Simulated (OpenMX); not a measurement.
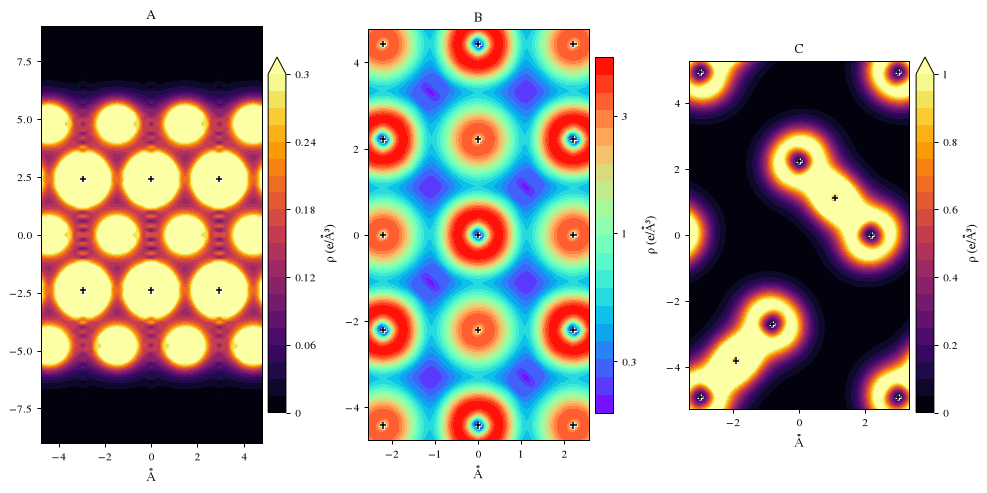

The valence electron density of 3 systems, each on a plane through atoms (crosses mark nuclei in the plane).

Theory: Kohn-Sham DFT of a periodic cell, PBE, OpenMX 2013 PBE set in OpenMX 3.8.5.

System 1: CS2, the (100) plane of the conventional cell. Space group Cmce; a cell that goes back to a database of computed crystals (as listed there, or changed since), not necessarily the ambient phase; not relaxed (largest force 1.2 eV/Å).

```xyz
12
Lattice="7.2916 0.0000 0.0000 0.0000 5.9886 0.0000 0.0000 0.0000 9.8513" Properties=species:S:1:pos:R:3 pbc="T T T"
S     0.0000    4.9016    8.7368
S     3.6458    1.9073    8.7368
S     0.0000    4.0814    3.8112
S     3.6458    1.0871    3.8112
S     0.0000    1.9073    6.0401
S     3.6458    4.9016    6.0401
S     0.0000    1.0871    1.1145
S     3.6458    4.0814    1.1145
C     0.0000    2.9943    4.9256
C     3.6458    0.0000    4.9256
C     0.0000    0.0000    0.0000
C     3.6458    2.9943    0.0000
```

System 2: TaN, the (100) plane of the conventional cell. Space group Fm-3m; a cell that goes back to a database of computed crystals (as listed there, or changed since), not necessarily the ambient phase; computed pressure about −6 GPa in this cell.

```
Ta N
1.0
     4.42265    0.00000    0.00000
     0.00000    4.42265    0.00000
     0.00000    0.00000    4.42265
Ta N
4 4
Direct
  0.50000 0.00000 0.00000
  0.00000 0.50000 0.00000
  0.00000 0.00000 0.50000
  0.50000 0.50000 0.50000
  0.00000 0.00000 0.00000
  0.50000 0.50000 0.00000
  0.50000 0.00000 0.50000
  0.00000 0.50000 0.50000
```

System 3: Ag (slab), the (010) plane of the calculation cell, a cut from vacuum to vacuum. 

### Which map belongs to which system?

Panel A is system 3, Ag: the plane holds Ag. Ag–Ag (2.95 Å): ρ is about 0.2 e/Å³ halfway. Panel B is system 2, TaN: the plane holds Ta and N. Ta–N (2.21 Å): ρ at the midpoint is about 0.51 e/Å³. Panel C is system 1, CS2: the plane holds S and C. C–S (1.56 Å): ρ is about 1.6 e/Å³ halfway.

Wall time of the runs: PBE single point (5 atoms), 3 min on one thread of Arm Neoverse V2; PBE band structure (2 runs, 2 to 6 atoms), 58 s to 11 min each on one thread of Intel Xeon 6975P-C (Granite Rapids). Launch command of the longest: `openmx TaN.dat -nt 1 > TaN.std`. This isn't a like-for-like benchmark. The hosts were shared, so the times are rough.
